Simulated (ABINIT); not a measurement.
Geometry relaxation of TiC

The run: geometry relaxation of TiC (I4/mmm, 2 atoms in the cell). Method and program: Kohn-Sham DFT of a periodic cell, PBE, JTH PAW PBE v2.0, no spin polarisation (ABINIT 10.8.3).

The structure derives from a Materials Project entry. The geometry was changed: biaxial strain of -4 %.

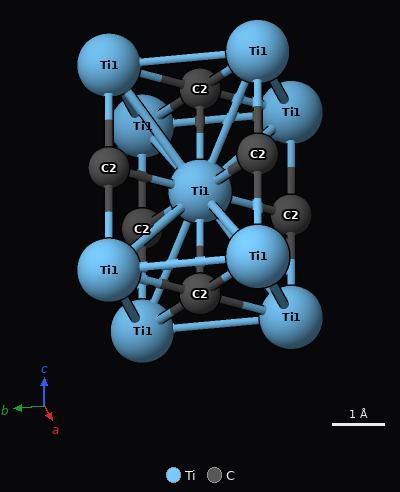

The input geometry (ball-and-stick view of the cell 2 times as large as that of the calculation, set on its symmetry axes, seen at an oblique angle; atoms are numbered from 1 in the order of the input). An atom can appear more than once, as a periodic image. Near neighbours in the periodic cell (some may lie outside the picture): Ti has 6 C at 2.08 to 2.17 Å and 12 Ti at 2.94 to 3.00 Å; C has 6 Ti at 2.08 to 2.17 Å.

## Input
```
# Pseudopotentials
pp_dirpath "./"
pseudos "Ti.GGA_PBE-JTH.xml, C.GGA_PBE-JTH.xml"

# Structure
acell 5.673256735 5.673256735 5.5563190215
rprim
     0.0000000000     0.6925318282     0.7213873210
     0.6925318282     0.0000000000     0.7213873210
     0.7071067812     0.7071067812     0.0000000000
ntypat 2
znucl 22 6
natom 2
typat 1 2
xred
     0.0000000000     0.0000000000     0.0000000000
     0.5000000000     0.5000000000     0.5000000000
chkprim 0
chksymtnons 0
tolsym 1.0e-6

# Plane-wave basis
ecut 19.0
pawecutdg 38.0
pawxcdev 0
pawovlp -1

# k points
kptopt 1
ngkpt 7 7 7
nshiftk 1
shiftk 0.0 0.0 0.0

# Exchange and correlation
ixc 11

# Bands and occupations
nband 12
occopt 3
tsmear 0.00183747

# SCF cycle
nstep 100
tolvrs 1.0e-9

# Output
iomode 3
prtwf 0
prtden 0
prteig 0
prtebands 0
enunit 1

# Relaxation
ionmov 22
ntime 60
tolmxf 0.0005
```

Machine: 1 thread of AMD EPYC (Zen 3), 32 GiB of memory available, shared host.

Run as:
```bash
abinit run.abi > log 2>&1
```

## Log
```
.Version 10.8.3 of ABINIT
 Symmetries : space group I4/m m m (#139); Bravais tI (body-center tetrag.)
================================================================================
 Values of the parameters that define the memory need of the present run
     intxc =       0    ionmov =      22      iscf =      17    lmnmax =      18
     lnmax =       6     mgfft =      24  mpssoang =       3    mqgrid =    3001
     natom =       2  nloc_mem =       2    nspden =       1   nspinor =       1
    nsppol =       1      nsym =      16    n1xccc =       1    ntypat =       2
    occopt =       3   xclevel =       2
       mpw =         514          nfft =       13824          nkpt =          40
 PAW method is used; the additional fine FFT grid is defined by:
   mgfftf=        32    nfftf =     32768
================================================================================
================================================================================

--------------------------------------------------------------------------------
------------- Echo of variables that govern the present computation ------------
--------------------------------------------------------------------------------
 -outvars: echo values of preprocessed input variables --------
            acell      5.6732567350E+00  5.6732567350E+00  5.5563190215E+00 Bohr
              amu      4.78800000E+01  1.20110000E+01
          chkprim           0
      chksymtnons           0
             ecut      1.90000000E+01 Hartree
           enunit           1
           ionmov          22
              ixc          11
         kptrlatt        7    0    0      0    7    0      0    0    7
          kptrlen      3.88942332E+01
            natom           2
            nband          12
            ngfft          24      24      24
          ngfftdg          32      32      32
             nkpt          40
            nstep         100
             nsym          16
            ntime          60
           ntypat           2
           occopt           3
        pawecutdg      3.80000000E+01 Hartree
          pawovlp     -1.0000000000E+00
         pawxcdev           0
           prtden           0
        prtebands           0
           prteig           0
            prtwf           0
            rprim      0.0000000000E+00  6.9253182820E-01  7.2138732100E-01
                       6.9253182820E-01  0.0000000000E+00  7.2138732100E-01
                       7.0710678120E-01  7.0710678120E-01  0.0000000000E+00
          spgroup         139
           tolmxf      5.00000000E-04
           tolsym      1.00000000E-06
           tolvrs      1.00000000E-09
           tsmear      1.83747000E-03 Hartree
            typat      1  2
           useylm           1
           xangst      0.0000000000E+00  0.0000000000E+00  0.0000000000E+00
                       2.0790900886E+00  2.0790900886E+00  2.1657188422E+00
            xcart      0.0000000000E+00  0.0000000000E+00  0.0000000000E+00
                       3.9289108586E+00  3.9289108586E+00  4.0926154774E+00
             xred      0.0000000000E+00  0.0000000000E+00  0.0000000000E+00
                       5.0000000000E-01  5.0000000000E-01  5.0000000000E-01
            znucl       22.00000    6.00000

================================================================================

 chkinp: Checking input parameters for consistency.

================================================================================
== DATASET  1 ==================================================================

--- !DatasetInfo
iteration_state: {dtset: 1, }
dimensions: {natom: 2, nkpt: 40, mband: 12, nsppol: 1, nspinor: 1, nspden: 1, mpw: 514, }
cutoff_energies: {ecut:  19.0, pawecutdg:  38.0, }
electrons: {nelect:   1.60000000E+01, charge:   0.00000000E+00, occopt:   3.00000000E+00, tsmear:   1.83747000E-03, }
meta: {optdriver: 0, ionmov: 22, optcell: 0, iscf: 17, paral_kgb: 0, }
...

 Exchange-correlation functional for the present dataset will be:
  GGA: Perdew-Burke-Ernzerhof functional - ixc=11
  J.P.Perdew, K.Burke, M.Ernzerhof, PRL 77, 3865 (1996)

 Real(R)+Recip(G) space primitive vectors, cartesian coordinates (Bohr,Bohr^-1):
 R(1)=  0.0000000  3.9289109  4.0926155  G(1)= -0.1272617  0.1272617  0.1221713
 R(2)=  3.9289109  0.0000000  4.0926155  G(2)=  0.1272617 -0.1272617  0.1221713
 R(3)=  3.9289109  3.9289109  0.0000000  G(3)=  0.1272617  0.1272617 -0.1221713
 Unit cell volume ucvol=  1.2635001E+02 bohr^3
 Angles (23,13,12)=  6.06795321E+01  6.06795321E+01  5.86409358E+01 degrees

 Coarse grid specifications (used for wave-functions):

 getcut: wavevector=  0.0000  0.0000  0.0000  ngfft=  24  24  24
         ecut(hartree)=     19.000   => boxcut(ratio)=   2.15774

 Fine grid specifications (used for densities):

 getcut: wavevector=  0.0000  0.0000  0.0000  ngfft=  32  32  32
         ecut(hartree)=     38.000   => boxcut(ratio)=   2.03433

--- Pseudopotential description ------------------------------------------------
- pspini: atom type   1  psp file is ./Ti.GGA_PBE-JTH.xml
 Pseudopotential format is: paw10
 basis_size (lnmax)=  6 (lmn_size= 18), orbitals=   0   0   1   1   2   2
 Spheres core radius: rc_sph= 2.30802695
 Shapefunction is BESSEL type: shapef(r,l)=aa(1,l)*jl(q(1,l)*r)+aa(2,l)*jl(q(2,l)*r)
 Radius for shape functions =  2.01037111
 Compensation charge density is not taken into account in XC energy/potential

- pspini: atom type   2  psp file is ./C.GGA_PBE-JTH.xml
 Pseudopotential format is: paw10
 basis_size (lnmax)=  4 (lmn_size=  8), orbitals=   0   0   1   1
 Spheres core radius: rc_sph= 1.50736703
 Shapefunction is SIN type: shapef(r)=[sin(pi*r/rshp)/(pi*r/rshp)]**2
 Radius for shape functions =  1.30052589
 Compensation charge density is not taken into account in XC energy/potential

   4.77916847E+02                                ecore*ucvol(ha*bohr**3)
--------------------------------------------------------------------------------

================================================================================

=== [ionmov=22] Limited-memory Broyden-Fletcher-Goldfarb-Shanno method
================================================================================

--- Iteration: ( 1/60) Internal Cycle: (1/1)
--------------------------------------------------------------------------------

---SELF-CONSISTENT-FIELD CONVERGENCE--------------------------------------------

--- !BeginCycle
iteration_state: {dtset: 1, itime: 1, icycle: 1, }
solver: {iscf: 17, nstep: 100, nline: 4, wfoptalg: 10, }
tolerances: {tolvrs: 1.00E-09, }
...

     iter   Etot(hartree)      deltaE(h)  residm     nres2
 ETOT  1  -63.229983619649    -6.323E+01 4.483E+00 2.704E+01
 ETOT  2  -64.456754388416    -1.227E+00 1.117E-01 3.143E+00
 ETOT  3  -64.452100854569     4.654E-03 1.286E-01 3.781E-01
 ETOT  4  -64.454117473457    -2.017E-03 6.525E-02 9.735E-01
 ETOT  5  -64.451935047785     2.182E-03 4.975E-03 4.932E-02
 ETOT  6  -64.451893175266     4.187E-05 4.024E-03 5.125E-03
 ETOT  7  -64.451878205805     1.497E-05 3.765E-03 2.783E-04
 ETOT  8  -64.451878149450     5.635E-08 1.812E-03 5.869E-05
 ETOT  9  -64.451878118977     3.047E-08 3.681E-04 2.335E-05
 ETOT 10  -64.451878054594     6.438E-08 1.105E-04 2.225E-06
 ETOT 11  -64.451878051017     3.578E-09 1.774E-04 2.165E-09
 ETOT 12  -64.451878051114    -9.760E-11 2.819E-05 3.023E-09
 ETOT 13  -64.451878051112     2.601E-12 5.622E-05 2.747E-11

 At SCF step   13       nres2   =  2.75E-11 < tolvrs=  1.00E-09 =>converged.

 Cartesian components of stress tensor (hartree/bohr^3)
  sigma(1 1)= -1.11347415E-03  sigma(3 2)=  2.66515306E-13
  sigma(2 2)= -1.11347415E-03  sigma(3 1)=  2.66508347E-13
  sigma(3 3)= -4.30307768E-04  sigma(2 1)= -5.55246944E-13

--- !ResultsGS
iteration_state: {dtset: 1, itime: 1, icycle: 1, }
comment   : Summary of ground state results
lattice_vectors:
- [  0.0000000,   3.9289109,   4.0926155, ]
- [  3.9289109,   0.0000000,   4.0926155, ]
- [  3.9289109,   3.9289109,   0.0000000, ]
lattice_lengths: [   5.67326,    5.67326,    5.55632, ]
lattice_angles: [ 60.680,  60.680,  58.641, ] # degrees, (23, 13, 12)
lattice_volume:   1.2635001E+02
convergence: {deltae:  2.601E-12, res2:  2.747E-11, residm:  5.622E-05, diffor: null, }
etotal    :  -6.44518781E+01
entropy   :   0.00000000E+00
fermie    :   3.63775930E-01
cartesian_stress_tensor: # hartree/bohr^3
- [ -1.11347415E-03,  -5.55246944E-13,   2.66508347E-13, ]
- [ -5.55246944E-13,  -1.11347415E-03,   2.66515306E-13, ]
- [  2.66508347E-13,   2.66515306E-13,  -4.30307768E-04, ]
pressure_GPa:   2.6060E+01
xred      :
- [  0.0000E+00,   0.0000E+00,   0.0000E+00, Ti]
- [  5.0000E-01,   5.0000E-01,   5.0000E-01,  C]
cartesian_forces: # hartree/bohr
- [ -0.00000000E+00,  -0.00000000E+00,  -0.00000000E+00, ]
- [ -0.00000000E+00,  -0.00000000E+00,  -0.00000000E+00, ]
force_length_stats: {min:   0.00000000E+00, max:   0.00000000E+00, mean:   0.00000000E+00, }
...

 Integrated electronic density in atomic spheres:
 ------------------------------------------------
 Atom  Sphere_radius  Integrated_density
    1        2.30803         10.53156158
    2        1.50737          2.50413619

---OUTPUT-----------------------------------------------------------------------

 Cartesian coordinates (xcart) [bohr]
  0.00000000000000E+00  0.00000000000000E+00  0.00000000000000E+00
  3.92891085857536E+00  3.92891085857536E+00  4.09261547740686E+00
 Reduced coordinates (xred)
  0.00000000000000E+00  0.00000000000000E+00  0.00000000000000E+00
  5.00000000000000E-01  5.00000000000000E-01  5.00000000000000E-01
 Cartesian forces (fcart) [Ha/bohr]; max,rms= 0.00000E+00 0.00000E+00 (free atoms)
 -0.00000000000000E+00 -0.00000000000000E+00 -0.00000000000000E+00
 -0.00000000000000E+00 -0.00000000000000E+00 -0.00000000000000E+00
 Gradient of E wrt nuclear positions in reduced coordinates (gred)
  0.00000000000000E+00  0.00000000000000E+00  0.00000000000000E+00
  0.00000000000000E+00  0.00000000000000E+00  0.00000000000000E+00
 Total energy (etotal) [Ha]= -6.44518780511117E+01

 At Broyd/MD step   1, gradients are converged :
  max grad (force/stress) = 0.0000E+00 < tolmxf= 5.0000E-04 ha/bohr (free atoms)

================================================================================

 ----iterations are completed or convergence reached----

 Mean square residual over all n,k,spin=   21.026E-08; max=  56.218E-06
 reduced coordinates (array xred) for    2 atoms
       0.000000000000      0.000000000000      0.000000000000
       0.500000000000      0.500000000000      0.500000000000
 rms dE/dt=  0.0000E+00; max dE/dt=  0.0000E+00; dE/dt below (all hartree)
    1       0.000000000000      0.000000000000      0.000000000000
    2       0.000000000000      0.000000000000      0.000000000000

 cartesian coordinates (angstrom) at end:
    1      0.00000000000000     0.00000000000000     0.00000000000000
    2      2.07909008861694     2.07909008861694     2.16571884216336

 cartesian forces (hartree/bohr) at end:
    1     -0.00000000000000    -0.00000000000000    -0.00000000000000
    2     -0.00000000000000    -0.00000000000000    -0.00000000000000
 frms,max,avg= 0.0000000E+00 0.0000000E+00   0.000E+00  0.000E+00  0.000E+00 h/b

 cartesian forces (eV/Angstrom) at end:
    1     -0.00000000000000    -0.00000000000000    -0.00000000000000
    2     -0.00000000000000    -0.00000000000000    -0.00000000000000
 frms,max,avg= 0.0000000E+00 0.0000000E+00   0.000E+00  0.000E+00  0.000E+00 e/A
 length scales=  5.673256735000  5.673256735000  5.556319021500 bohr
              =  3.002158173727  3.002158173727  2.940277400690 angstroms
 Fermi (or HOMO) energy (eV) =   9.89885   Average Vxc (eV)= -12.71456
 Eigenvalues (   eV  ) for nkpt=  40  k points:
 kpt#   1, nband= 12, wtk=  0.00292, kpt=  0.0000  0.0000  0.0000 (reduced coord)
 -46.35229  -22.37475  -22.31931  -22.31931   -2.82295   10.44565   10.79302   10.79302
  11.60266   11.64262   11.80759   11.80767
 prteigrs : prtvol=0 or 1, do not print more k-points.

--- !EnergyTerms
iteration_state     : {dtset: 1, itime: 1, icycle: 1, }
comment             : Components of total free energy in Hartree
kinetic             :  1.12106734947605E+01
hartree             :  1.03092822842723E+01
xc                  : -5.49103388172657E+00
Ewald energy        : -5.25941267682654E+01
psp_core            :  3.78248358237237E+00
local_psp           : -3.22645517979354E+01
PAW spherical_terms :  5.95479348758404E-01
internal            : -6.44517937377638E+01
'-kT*entropy'       : -8.45465204817841E-05
total_energy        : -6.44518782842843E+01
total_energy_eV     : -1.75382495427261E+03
...

--- !EnergyTermsDC
iteration_state     : {dtset: 1, itime: 1, icycle: 1, }
comment             : '"Double-counting" decomposition of free energy'
band_energy         : -6.84917261484688E+00
Ewald energy        : -5.25941267682654E+01
psp_core            :  3.78248358237237E+00
xc_dc               : -9.82347796839130E+00
PAW spherical_terms :  1.03250026454004E+00
internal            : -6.44517935045912E+01
'-kT*entropy'       : -8.45465204817841E-05
total_energy_dc     : -6.44518780511117E+01
total_energy_dc_eV  : -1.75382494792766E+03
...

--- !EnergyTermsWithPAWCore
iteration_state     : {dtset: 1, itime: 1, icycle: 1, }
comment             : 'Components of total free energy, including PAW core contributions'
Total energy        : -8.91968833397391E+02
Total energy DC     : -8.91968833164218E+02
Total energy (eV)   : -2.42717084449535E+04
Total energy DC (eV): -2.42717084386085E+04
...

 Cartesian components of stress tensor (hartree/bohr^3)
  sigma(1 1)= -1.11347415E-03  sigma(3 2)=  2.66515306E-13
  sigma(2 2)= -1.11347415E-03  sigma(3 1)=  2.66508347E-13
  sigma(3 3)= -4.30307768E-04  sigma(2 1)= -5.55246944E-13

-Cartesian components of stress tensor (GPa)         [Pressure=  2.6060E+01 GPa]
- sigma(1 1)= -3.27595405E+01  sigma(3 2)=  7.84115101E-09
- sigma(2 2)= -3.27595405E+01  sigma(3 1)=  7.84094629E-09
- sigma(3 3)= -1.26600916E+01  sigma(2 1)= -1.63359291E-08

== END DATASET(S) ==============================================================
================================================================================

 -outvars: echo values of variables after computation  --------
            acell      5.6732567350E+00  5.6732567350E+00  5.5563190215E+00 Bohr
           etotal     -6.4451878051E+01
            fcart     -0.0000000000E+00 -0.0000000000E+00 -0.0000000000E+00
                      -0.0000000000E+00 -0.0000000000E+00 -0.0000000000E+00
            rprim      0.0000000000E+00  6.9253182820E-01  7.2138732100E-01
                       6.9253182820E-01  0.0000000000E+00  7.2138732100E-01
                       7.0710678120E-01  7.0710678120E-01  0.0000000000E+00
           strten     -1.1134741490E-03 -1.1134741490E-03 -4.3030776807E-04
                       2.6651530560E-13  2.6650834746E-13 -5.5524694403E-13
           xangst      0.0000000000E+00  0.0000000000E+00  0.0000000000E+00
                       2.0790900886E+00  2.0790900886E+00  2.1657188422E+00
             xred      0.0000000000E+00  0.0000000000E+00  0.0000000000E+00
                       5.0000000000E-01  5.0000000000E-01  5.0000000000E-01
 Calculation completed.
```

## Key numbers

```json
{"quantity": "outcome", "value": "converged"}
{"quantity": "space group (tolerance 0.01 Å)", "value": "I4/mmm (139)"}
{"quantity": "electrons treated", "value": "16"}
{"quantity": "free energy", "value": "−1753.8249 eV"}
{"quantity": "Fermi energy", "value": "9.899 eV"}
{"quantity": "gap on the k-point mesh", "value": "none (metallic)"}
{"quantity": "pressure", "value": "26.06 GPa"}
{"quantity": "final volume", "value": "18.72 Å³"}
{"quantity": "largest force (length of the vector)", "value": "under 0.001 eV/Å"}
{"quantity": "wall time", "value": "18 s"}
{"quantity": "peak memory", "value": "0.09 GiB"}
```
